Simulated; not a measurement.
# Calculations on GeP

Part 1: Relaxation

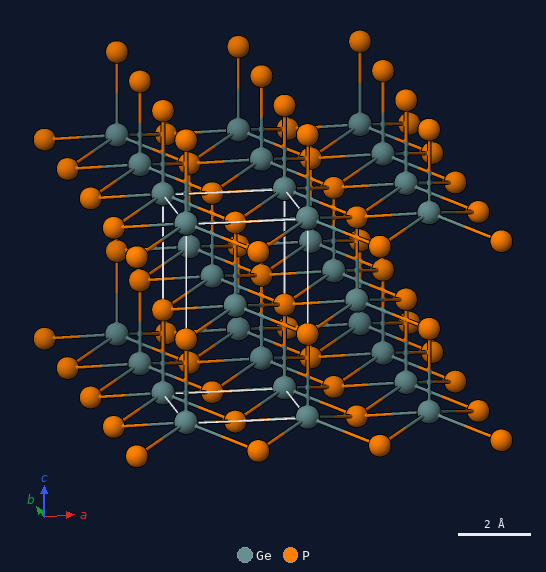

Solid GeP (set up in Imm2), before the relaxation. A ball-and-stick model of the cell of the calculation, repeated 2 × 3 × 1 with one cell outlined, seen slightly off an axis.

Case: uniaxial strain along a of -2.0 %; b, c and atoms relaxed.

Method: DFT r2SCAN, scalar-relativistic, plane waves, PAW.

Input
```yaml
crystal:
  lattice:
    - [3.465379964, 0.0, 0.0]
    - [0.0, 3.5537825141, 0.0]
    - [0.0, 0.0, 5.7437397202]
  atoms:
    - { symbol: Ge, position: [0.0, 0.0, 0.0050765598] }
    - { symbol: Ge, position: [0.5, 0.5, 0.5050765598] }
    - { symbol: P, position: [0.0, 0.0, 0.4219234402] }
    - { symbol: P, position: [0.5, 0.5, 0.9219234402] }
basis:
  ecutwfc: 500
kpoints:
  mp_grid: { grid: [12, 12, 8] }
hamiltonian:
  xc: r2scan
scf:
  occupations: { method: gaussian, width: 0.1 }
output:
  forces: true
  stress: true
  eigenvalues: true
relax:
  adjacent_minimum: "off"
  f_tol: 0.008
  max_steps: 40
  cell: { stress_tol: 0.015, fix: [a, angles] }
```

Launched with:
```bash
dft run input.yaml --threads 1 --pin off --max-ram 1331MiB --backend cpu --events-out ev --progress --plain --runs-dir out
```

**Predict the outcome.**

After 4 accepted moves (5 points after the start) the energy has fallen by 2.0 meV per cell of the calculation. The largest force component goes from 0.077 to 0.0003 eV/Å. Pressure: 1.18 GPa at the start and 1.83 GPa at the end. The SCF was repeated once at an unchanged geometry on a basis and grid sized afresh for the cell, which shifted the energy by 0.1 meV per cell of the calculation at most. The atoms keep their places relative to the cell (all moves are under 0.005 Å). The volume changes by −0.7 %, with a unchanged at 3.465 Å, b 3.554 → 3.548 Å (−0.2 %), c 5.744 → 5.713 Å (−0.5 %). Among the contacts that change: Ge1–P3 2.394 → 2.379 Å. The space group stays Imm2 (No. 44). The run took about 2.4 core-minutes on a shared host.

Step by step:

```json
{"step": "0", "E − E(0), meV/atom": "0.00", "largest force component, eV/Å": "0.0769", "pressure, GPa": "1.18", "volume, Å³/atom": "17.684", "note": ""}
{"step": "1", "E − E(0), meV/atom": "-0.48", "largest force component, eV/Å": "0.0441", "pressure, GPa": "1.81", "volume, Å³/atom": "17.548", "note": ""}
{"step": "2", "E − E(0), meV/atom": "-0.54", "largest force component, eV/Å": "0.0114", "pressure, GPa": "1.84", "volume, Å³/atom": "17.554", "note": ""}
{"step": "3", "E − E(0), meV/atom": "-0.54", "largest force component, eV/Å": "0.0009", "pressure, GPa": "1.82", "volume, Å³/atom": "17.561", "note": ""}
{"step": "4", "E − E(0), meV/atom": "-0.54", "largest force component, eV/Å": "0.0003", "pressure, GPa": "1.83", "volume, Å³/atom": "17.560", "note": ""}
{"step": "5", "E − E(0), meV/atom": "-0.51", "largest force component, eV/Å": "0.0003", "pressure, GPa": "1.83", "volume, Å³/atom": "17.560", "note": "same geometry, new basis"}
```

Part 2: Relaxation

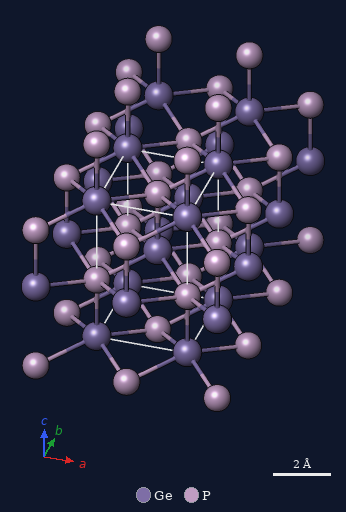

This is the input geometry for a relaxation of solid GeP (set up in Imm2). The picture is a ball-and-stick view of the cell of the calculation, repeated 1 × 2 × 1 with one cell outlined, seen from a free direction.

Case: uniaxial strain along a of -4.0 %; b, c and atoms relaxed.

The calculation used an electronic-structure code, DFT r2SCAN, scalar-relativistic, plane waves, PAW.

Input
```yaml
crystal:
  lattice:
    - [3.394657924, 0.0, 0.0]
    - [0.0, 3.5714630242, 0.0]
    - [0.0, 0.0, 5.7723155397]
  atoms:
    - { symbol: Ge, position: [0.0, 0.0, 0.0052753984] }
    - { symbol: Ge, position: [0.5, 0.5, 0.5052753984] }
    - { symbol: P, position: [0.0, 0.0, 0.4217246016] }
    - { symbol: P, position: [0.5, 0.5, 0.9217246016] }
basis:
  ecutwfc: 500
kpoints:
  mp_grid: { grid: [12, 12, 8] }
hamiltonian:
  xc: r2scan
scf:
  occupations: { method: gaussian, width: 0.1 }
output:
  forces: true
  stress: true
  eigenvalues: true
relax:
  adjacent_minimum: "off"
  f_tol: 0.008
  max_steps: 40
  cell: { stress_tol: 0.015, fix: [a, angles] }
```

Command:
```bash
dft run input.yaml --threads 1 --pin off --max-ram 1331MiB --backend cpu --events-out ev --progress --plain --runs-dir out
```

What does the optimiser find from here?

Answer. The atoms keep their places relative to the cell (all moves are under 0.005 Å). The volume changes by −1.2 %, with a unchanged at 3.395 Å, b 3.571 → 3.563 Å (−0.2 %), c 5.772 → 5.718 Å (−0.9 %). Some distances before and after: Ge1–P3 2.404 → 2.376 Å. The space group stays Imm2 (No. 44). The energy falls by 1.5 meV per atom in 3 accepted moves (4 points after the start). Largest force component: 0.14 eV/Å at the start, 0.00024 eV/Å at the end. Pressure: 2.55 GPa at the start and 3.66 GPa at the end. At 1 point the geometry stayed and the basis and grid were re-selected for the new cell (energy shift of 0.1 meV per atom at most each time).

Step by step:

```csv
step,"E − E(0), meV/atom","largest force component, eV/Å","pressure, GPa","volume, Å³/atom",note
0,0.00,0.1436,2.55,17.496,
1,-1.46,0.0697,3.58,17.289,
2,-1.60,0.0045,3.70,17.282,
3,-1.59,0.0002,3.67,17.288,
4,-1.54,0.0002,3.66,17.288,"same geometry, new basis"
```

The end point in the same view:

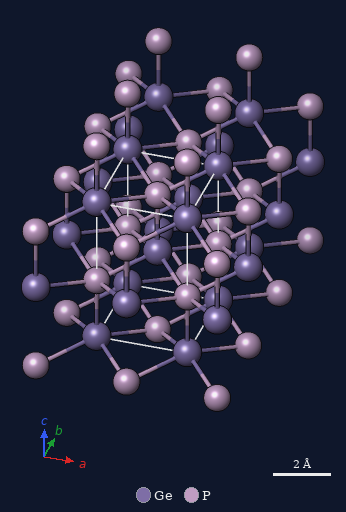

Part 3: Series

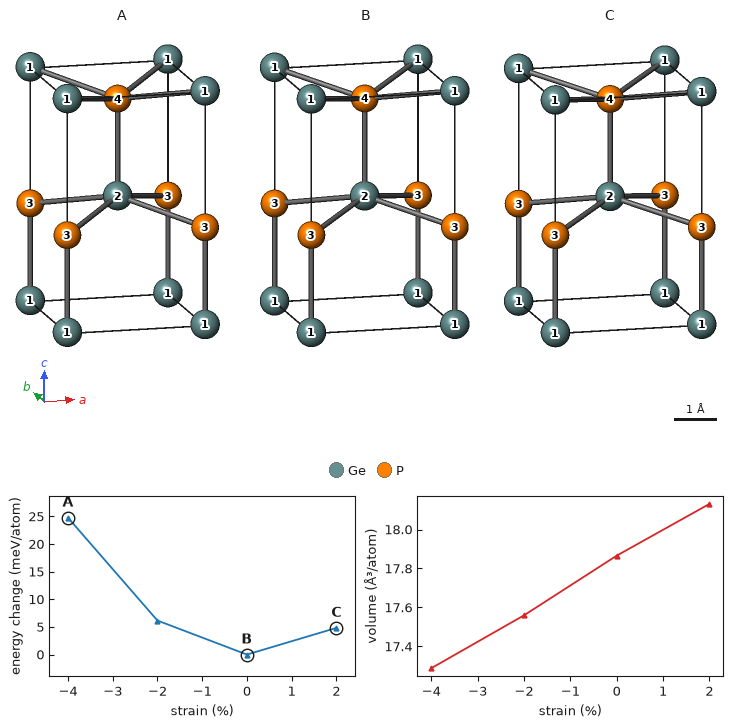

Members of a series of calculations on a crystal of GeP (set up in I4mm), marked on the first curve. Style: ball-and-stick. Shown: the cell of the calculation, slightly off an axis.

Theory: DFT r2SCAN, scalar-relativistic, plane waves, PAW. (plane-wave cutoff 500 eV; k-point mesh 12 × 12 × 8; occupations gaussian; smearing width 0.1 eV; no spin polarisation)

Q: Which kind of strain is it, and how does the structure respond?

A: Uniaxial strain along a; b, c and atoms relaxed. A (strain −4.0 %): energy change 24.8 meV/atom, volume 17.29 Å³ per atom. B (strain 0.0 %): energy change 0.0 meV/atom, volume 17.87 Å³ per atom. C (strain 2.0 %): energy change 4.8 meV/atom, volume 18.13 Å³ per atom. The rest compares A with C. Cell: a 3.395 → 3.607 Å (+6.2 %), b 3.563 → 3.531 Å (−0.9 %), c 5.718 → 5.694 Å (−0.4 %). Volume +4.9 %. Near-neighbour distances before and after: Ge–P 2.507 → 2.566 Å, Ge–P 2.376 → 2.383 Å.
